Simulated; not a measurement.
## Geometry relaxation of W3Si6HC (part 3 of 3)

The same run, continued: W3Si6HC (slab, 11 atoms in the cell); DFT PBEsol, scalar-relativistic, plane waves, PAW, no spin polarisation; cutoff 420 eV, 10×7×1 k-mesh, Gaussian smearing of 0.1 eV. The structure derives from an entry of the Crystallography Open Database. The input holds or restrains some coordinates. It belongs to a series of runs on one base structure; here: CH put at a bridge Si-W site.

Geometry of the input (Å; fractional positions):
```
3.2025  0.0000  0.0000
-1.6012  4.2232  0.0000
0.0000  0.0000  28.0093
Si 0.4302  0.8603  0.3035
W  0.1438  0.2875  0.3389
Si 0.8573  0.7147  0.3743
Si 0.5739  0.1479  0.4093
W  0.2865  0.5729  0.4446
Si 0.0008  0.0015  0.4804
Si 0.7149  0.4291  0.5168
W  0.4250  0.8496  0.5479
Si 0.1348  0.2685  0.5823
C  1.2799  0.5590  0.6330
H  1.2799  0.5590  0.6723
```

### Output, continued
```
--- Forces (eV/Å), atoms counted from 1 ---
  atom   1  Si    -0.01450945     0.07341708     0.66361933
  atom   2  W      0.00943000     0.20211904     0.74660873
  atom   3  Si     0.00022314    -0.08967356    -0.93926994
  atom   4  Si     0.00173235    -0.18653941    -0.46528562
  atom   5  W     -0.00292657     0.00061436    -0.00042723
  atom   6  Si    -0.00716425     0.00658381    -0.00772926
  atom   7  Si     0.00648454    -0.00928021    -0.00585422
  atom   8  W      0.00982983     0.00326674     0.00056251
  atom   9  Si     0.00258256    -0.00053778     0.00180946
  atom  10  C     -0.00999692    -0.00165197    -0.00428207
  atom  11  H      0.00404393     0.00167272     0.01023911
  max |Σ_I F_I| component: 2.71e-4 eV/Å
--- Band table (eV; the first three rows and the last of 36) ---
  k-point 0: bands = ["-71.0455", "-71.0335", "-71.0299", "-35.4749", "-35.4199", "-35.3761", "-35.3410", "-35.3154", "-35.2929", "-35.2856", "-35.2405", "-35.1886", "-10.9556", "-10.1582", "-8.8467", "-7.3619", "-5.4181", "-4.2573", "-3.2492", "-2.8620", "-2.7803", "-2.2225", "-1.4570", "-0.5672", "-0.2476", "-0.2291", "-0.0933", "0.1606", "0.1992", "0.3856", "0.4460", "0.8353", "1.4930", "1.6331", "2.2942", "3.0326", "4.3160", "4.3990", "4.9643", "5.3291", "5.6595", "5.8798", "6.1708", "6.4737", "6.5149", "6.6686", "6.9413"]
  k-point 1: bands = ["-71.0455", "-71.0335", "-71.0299", "-35.4748", "-35.4209", "-35.3768", "-35.3425", "-35.3156", "-35.2930", "-35.2862", "-35.2420", "-35.1887", "-10.7747", "-10.0224", "-8.7414", "-7.2373", "-5.4896", "-4.8965", "-3.9208", "-3.4580", "-2.3723", "-1.9975", "-1.0647", "-0.6183", "-0.4471", "0.0203", "0.1496", "0.2404", "0.3082", "0.4352", "0.7354", "0.9548", "1.3441", "1.5775", "2.3383", "3.0761", "4.2451", "4.2936", "5.0072", "5.0820", "5.4150", "5.6767", "6.0406", "6.1967", "6.2621", "6.4898", "6.8467"]
  k-point 2: bands = ["-71.0454", "-71.0334", "-71.0299", "-35.4746", "-35.4234", "-35.3782", "-35.3459", "-35.3159", "-35.2932", "-35.2877", "-35.2453", "-35.1889", "-10.2816", "-9.6599", "-8.4526", "-6.9818", "-6.2896", "-5.3935", "-5.0218", "-3.7537", "-2.4838", "-1.7900", "-1.3878", "-0.7681", "-0.2129", "0.2748", "0.4014", "0.4523", "0.6941", "0.7357", "1.0306", "1.2308", "1.3405", "1.7096", "2.4261", "3.0637", "3.6786", "4.0663", "4.5338", "4.8168", "5.0970", "5.4424", "5.5149", "6.1847", "6.4926", "6.6096", "6.8638"]
  k-point 35: bands = ["-71.0375", "-71.0259", "-71.0222", "-35.5360", "-35.5038", "-35.4465", "-35.3999", "-35.3944", "-35.3544", "-35.3203", "-35.2643", "-35.2213", "-9.0796", "-7.0580", "-6.7447", "-6.4942", "-5.7036", "-5.0516", "-4.1151", "-3.4079", "-3.2226", "-2.8220", "-2.4972", "-1.9424", "-1.1581", "-0.9067", "-0.8410", "-0.4497", "-0.3379", "0.0871", "0.2369", "0.8466", "1.2649", "1.6483", "1.7777", "2.2112", "2.5934", "4.0349", "4.5484", "5.3338", "5.5431", "5.7527", "5.8443", "6.0474", "6.2773", "6.5621", "6.7336"]
--- Relaxed structure (8 steps of the walk, 8 accepted, 0 SCFs on fresh bases) ---
  F+E_penalty+E_count = -34760.19722030 eV   max|allowed force component| = 1.024e-2 eV/Å
  atoms:
    - { symbol: Si, position: [0.4301706655, 0.860341331, 0.3034711681] }
    - { symbol: W, position: [0.1437589313, 0.2875178626, 0.3388611524] }
    - { symbol: Si, position: [0.8573471971, 0.7146943943, 0.3742511365999999] }
    - { symbol: Si, position: [0.5739295968, 0.1478591936, 0.4092711557] }
    - { symbol: W, position: [0.28472384326382166, 0.5694241004582712, 0.445052102344409] }
    - { symbol: Si, position: [-0.003035670572307944, -0.006101171338579773, 0.47884689694456734] }
    - { symbol: Si, position: [0.7093812088107968, 0.4202381771270209, 0.5180488781993139] }
    - { symbol: W, position: [0.4202746084673058, 0.841641720903461, 0.5504774042545801] }
    - { symbol: Si, position: [0.12801852909727543, 0.257042637099141, 0.5864939287533443] }
    - { symbol: C, position: [1.3199182387082218, 0.6403120933276604, 0.6158887727122999] }
    - { symbol: H, position: [1.3549466414253186, 0.7122132400753723, 0.6534378097366268] }
```

### Trajectory as extended XYZ (Å, eV, eV/Å), 8 frames, from step=1 to step=8
```
11
Lattice="3.2025 0.0000 0.0000 -1.6012 4.2232 0.0000 0.0000 0.0000 28.0093" Properties=species:S:1:pos:R:3:forces:R:3 step=1 energy=-34758.67992
Si    0.0000    3.6334    8.5000   -0.0073   0.1488   0.6517
W     0.0000    1.2142    9.4912    0.0051   0.1267   0.6871
Si    1.6013    3.0183   10.4825    0.0019  -0.0643  -0.8957
Si    1.6013    0.6244   11.4634    0.0042  -0.1781  -0.4672
W     0.0001    2.4194   12.4524    0.0000   0.1820  -0.0478
Si    0.0001    0.0062   13.4567    0.0002  -0.0120  -0.1054
Si    1.6024    1.8120   14.4762    0.0000  -0.0461   0.2424
W     0.0006    3.5878   15.3452    0.0014  -0.1878   1.2888
Si    0.0018    1.1340   16.3098   -0.0056   0.2401   2.2050
C     3.2037    2.3609   17.7298    0.0016  -0.5009  -3.3296
H     3.2037    2.3609   18.8298   -0.0014   0.2917  -0.2297
11
Lattice="3.2025 0.0000 0.0000 -1.6012 4.2232 0.0000 0.0000 0.0000 28.0093" Properties=species:S:1:pos:R:3:forces:R:3 step=2 energy=-34759.42664
Si    0.0000    3.6334    8.5000   -0.0107   0.1267   0.6585
W     0.0000    1.2142    9.4912    0.0087   0.1598   0.7441
Si    1.6013    3.0183   10.4825   -0.0025  -0.0784  -0.8017
Si    1.6013    0.6244   11.4634    0.0066  -0.1859  -0.2548
W     0.0001    2.4210   12.4675    0.0046  -0.0800   0.2392
Si    0.0000   -0.0100   13.4901   -0.0050  -0.0713  -0.1193
Si    1.6023    1.7820   14.5326    0.0008  -0.1139   0.0765
W     0.0006    3.5412   15.4434    0.0074  -0.6848   0.7995
Si    0.0014    1.0413   16.3714   -0.0092   0.4064   1.3631
C     3.2038    2.4251   17.5671   -0.0027   0.1904  -2.1019
H     3.2034    2.4821   18.6772    0.0021   0.3322  -0.6033
11
Lattice="3.2025 0.0000 0.0000 -1.6012 4.2232 0.0000 0.0000 0.0000 28.0093" Properties=species:S:1:pos:R:3:forces:R:3 step=3 energy=-34759.98428
Si    0.0000    3.6334    8.5000   -0.0127   0.0797   0.6591
W     0.0000    1.2142    9.4912    0.0076   0.1898   0.8518
Si    1.6013    3.0183   10.4825    0.0005  -0.1192  -0.7252
Si    1.6013    0.6244   11.4634    0.0062  -0.2564  -0.1248
W     0.0004    2.4062   12.4933    0.0008  -0.1843   0.1796
Si   -0.0003   -0.0366   13.5016    0.0034  -0.1054  -0.2809
Si    1.6022    1.7428   14.5627   -0.0026  -0.1324  -0.0350
W     0.0010    3.4772   15.5255   -0.0099  -0.1885   0.1173
Si    0.0006    0.9999   16.4321    0.0015   0.0478   0.4272
C     3.2029    2.5289   17.3985    0.0066   0.2506  -0.2521
H     3.2042    2.5870   18.5185   -0.0013   0.4184  -0.8171
11
Lattice="3.2025 0.0000 0.0000 -1.6012 4.2232 0.0000 0.0000 0.0000 28.0093" Properties=species:S:1:pos:R:3:forces:R:3 step=4 energy=-34760.12206
Si    0.0000    3.6334    8.5000   -0.0124   0.0541   0.6557
W     0.0000    1.2142    9.4912    0.0066   0.1687   0.8904
Si    1.6013    3.0183   10.4825    0.0020  -0.1628  -0.7619
Si    1.6013    0.6244   11.4634    0.0033  -0.3689  -0.2472
W     0.0004    2.3784   12.4977   -0.0015  -0.0104  -0.1292
Si   -0.0003   -0.0636   13.4560    0.0016  -0.0067  -0.1354
Si    1.6016    1.7155   14.5460   -0.0040  -0.0520  -0.0182
W    -0.0001    3.4676   15.4979    0.0110   0.3493  -0.6250
Si    0.0002    0.9983   16.4505    0.0021  -0.0286   0.0221
C     3.2054    2.6082   17.2938   -0.0163  -0.2453   0.8462
H     3.2034    2.7392   18.3970    0.0077   0.3015  -0.4962
11
Lattice="3.2025 0.0000 0.0000 -1.6012 4.2232 0.0000 0.0000 0.0000 28.0093" Properties=species:S:1:pos:R:3:forces:R:3 step=5 energy=-34760.18904
Si    0.0000    3.6334    8.5000   -0.0135   0.0701   0.6649
W     0.0000    1.2142    9.4912    0.0096   0.1908   0.7569
Si    1.6013    3.0183   10.4825    0.0019  -0.1025  -0.9068
Si    1.6013    0.6244   11.4634    0.0050  -0.2633  -0.4150
W     0.0007    2.3961   12.4678    0.0046   0.0140   0.0538
Si    0.0003   -0.0383   13.4257    0.0076   0.0060  -0.0855
Si    1.6024    1.7545   14.5159   -0.0127   0.0275   0.0091
W     0.0006    3.5332   15.4324   -0.0353   0.0439  -0.0179
Si    0.0022    1.0633   16.4357   -0.0065   0.0442  -0.0011
C     3.1863    2.6852   17.2651    0.0522  -0.2330  -0.2975
H     3.1746    2.9238   18.3255   -0.0130   0.2019   0.2390
11
Lattice="3.2025 0.0000 0.0000 -1.6012 4.2232 0.0000 0.0000 0.0000 28.0093" Properties=species:S:1:pos:R:3:forces:R:3 step=6 energy=-34760.19034
Si    0.0000    3.6334    8.5000   -0.0151   0.0765   0.6639
W     0.0000    1.2142    9.4912    0.0112   0.2012   0.7389
Si    1.6013    3.0183   10.4825   -0.0007  -0.0861  -0.9479
Si    1.6013    0.6244   11.4634    0.0048  -0.1783  -0.4782
W     0.0008    2.4059   12.4643   -0.0026   0.0048  -0.0114
Si    0.0003   -0.0234   13.4109    0.0019   0.0022  -0.0236
Si    1.6007    1.7760   14.5061   -0.0512   0.0197   0.0026
W    -0.0009    3.5603   15.4109    0.1163  -0.0349   0.0818
Si    0.0017    1.0881   16.4263    0.0799   0.0555   0.0014
C     3.2097    2.7138   17.2459   -0.2572  -0.0447   0.1226
H     3.1023    3.0057   18.3012    0.1128  -0.0162  -0.1501
11
Lattice="3.2025 0.0000 0.0000 -1.6012 4.2232 0.0000 0.0000 0.0000 28.0093" Properties=species:S:1:pos:R:3:forces:R:3 step=7 energy=-34760.19702
Si    0.0000    3.6334    8.5000   -0.0146   0.0730   0.6635
W     0.0000    1.2142    9.4912    0.0102   0.2026   0.7472
Si    1.6013    3.0183   10.4825    0.0000  -0.0907  -0.9431
Si    1.6013    0.6244   11.4634    0.0023  -0.1834  -0.4751
W     0.0003    2.4048   12.4654    0.0021   0.0022   0.0003
Si    0.0002   -0.0248   13.4103    0.0001  -0.0179   0.0175
Si    1.5998    1.7724   14.5090   -0.0079   0.0245   0.0096
W    -0.0012    3.5538   15.4194   -0.0004  -0.0138  -0.0328
Si    0.0011    1.0847   16.4274    0.0030  -0.0129  -0.0068
C     3.1907    2.7022   17.2502   -0.0013   0.0146  -0.0112
H     3.1664    3.0081   18.3004    0.0063   0.0016   0.0313
11
Lattice="3.2025 0.0000 0.0000 -1.6012 4.2232 0.0000 0.0000 0.0000 28.0093" Properties=species:S:1:pos:R:3:forces:R:3 step=8 energy=-34760.19722
Si    0.0000    3.6334    8.5000   -0.0145   0.0734   0.6636
W     0.0000    1.2142    9.4912    0.0094   0.2021   0.7466
Si    1.6013    3.0183   10.4825    0.0002  -0.0897  -0.9393
Si    1.6013    0.6244   11.4634    0.0017  -0.1865  -0.4653
W     0.0000    2.4048   12.4656   -0.0029   0.0006  -0.0004
Si    0.0000   -0.0258   13.4121   -0.0072   0.0066  -0.0077
Si    1.5989    1.7748   14.5102    0.0065  -0.0093  -0.0059
W    -0.0017    3.5544   15.4185    0.0098   0.0033   0.0006
Si   -0.0016    1.0855   16.4273    0.0026  -0.0005   0.0018
C     3.2017    2.7042   17.2506   -0.0100  -0.0017  -0.0043
H     3.1988    3.0078   18.3023    0.0040   0.0017   0.0102
```

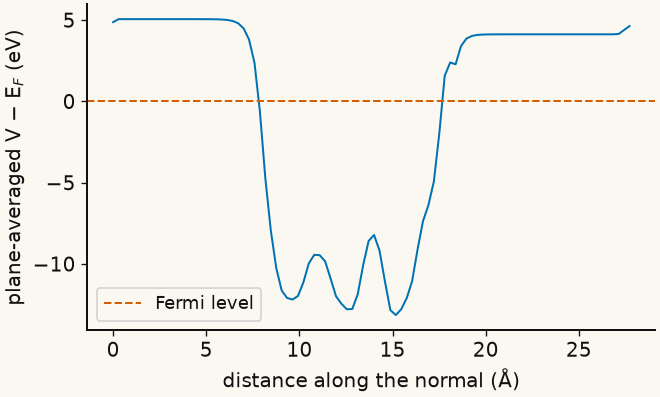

Plane average of the electrostatic potential energy of an electron across the cell, from the Fermi level. The vacuum level lies 4.13 eV above the Fermi level on the upper side and 5.06 eV on the lower.

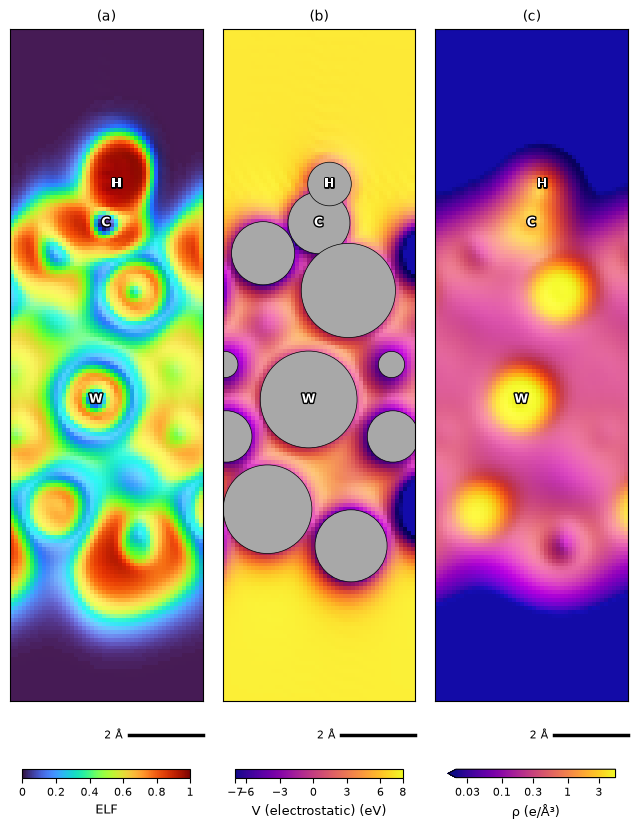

(a) electron localisation function; (b) electrostatic potential energy of an electron; (c) valence pseudo-density on the (100) plane of the calculation cell, a cut from vacuum to vacuum. Grey discs, where drawn, cover atomic cores. Atoms in the plane: W, C and H. C–H (1.09 Å): ρ at the midpoint is about 1.9 e/Å³; the ELF climbs to about 1 towards the hydrogen, as it does in any bond to H (a covalent bond by its length). The density dies away to nearly zero in the vacuum. The strong features right at W lie inside the PAW spheres (semicore, d or f shells) and say nothing about bonding. The fields are those of the smooth PAW valence density.

### Key numbers

```tsv
quantity	value
outcome	converged under the restraints of the input
electrons treated	71
free energy	−34760.1972 eV
work function, top face	4.13 eV
work function, bottom face	5.06 eV
Fermi energy	2.361 eV
gap on the k-point mesh	none (metallic)
final volume	378.82 Å³
work function (upper face)	4.13 eV
largest force (length of the vector) at the end, held atoms and coordinates included	0.944 eV/Å
wall time	1.9 min (CPU time 3.8 min)
peak memory	0.95 GiB
```

Warnings of the run: the exchange-correlation potential is rough where the density is thin. Spin–orbit coupling is left out, which matters for W.

Hardware used: 2 threads of AMD EPYC 9R45 (Zen 5). The host was shared, and the program was a development build.
